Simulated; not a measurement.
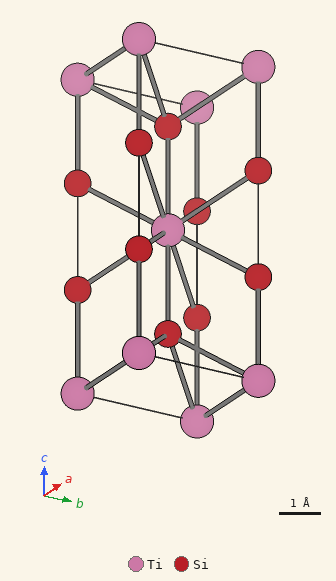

Phonons of crystalline TiSi2, at the zone centre. The picture is a ball-and-stick view of the conventional cell (2 times the calculation's cell), seen from a free direction. Lengths and directions refer to the drawn axes.

Computed with DFT PBEsol, scalar-relativistic, plane waves, PAW. Settings: plane-wave cutoff 420 eV; k-point mesh 22 × 22 × 22; occupations gaussian; smearing width 0.15 eV; no spin polarisation.

Give the spectrum at this point.

Answer. The calculation's cell holds 3 atoms, so there are 6 optical modes, in 6 levels. The optical modes span B₂g + B₃u + B₃g + A_g + B₂u + B₁u. No level is unstable.

```json
{"level": "1", "symmetry": "B₂g", "frequency (cm⁻¹)": "221", "activity": "Raman-active"}
{"level": "2", "symmetry": "B₃u", "frequency (cm⁻¹)": "260", "activity": "infrared-active"}
{"level": "3", "symmetry": "B₃g", "frequency (cm⁻¹)": "301", "activity": "Raman-active"}
{"level": "4", "symmetry": "A_g", "frequency (cm⁻¹)": "309", "activity": "Raman-active"}
{"level": "5", "symmetry": "B₂u", "frequency (cm⁻¹)": "313", "activity": "infrared-active"}
{"level": "6", "symmetry": "B₁u", "frequency (cm⁻¹)": "316", "activity": "infrared-active"}
```

In this calculation the crystal has no gap, so free carriers would screen its infrared response.

The modes drawn as arrows:

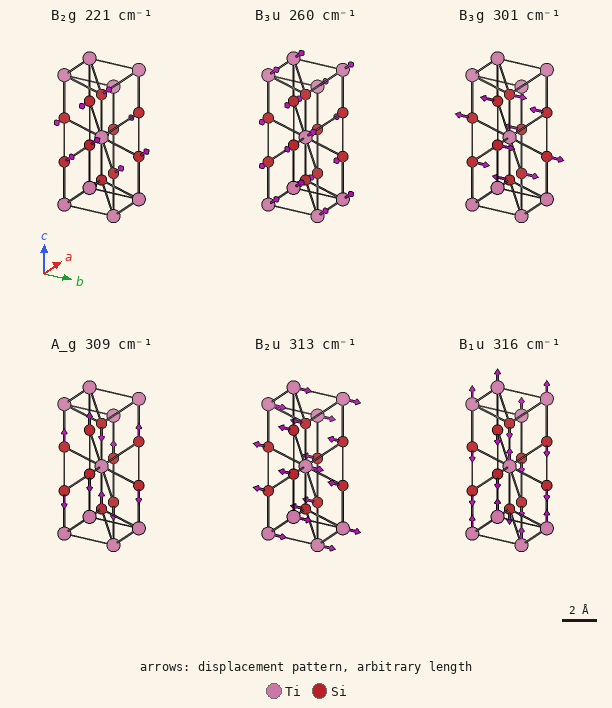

Cost: the PBEsol phonon run behind this needed 6.6 min of wall time on 2 threads of Arm Neoverse V2, with a peak memory of 2.3 GiB. The command was `dft run input.yaml --threads 2 --pin off --max-ram 5120MiB --backend cpu --events-out ev --progress --plain --runs-dir out`. The host was shared, and the program was a development build.
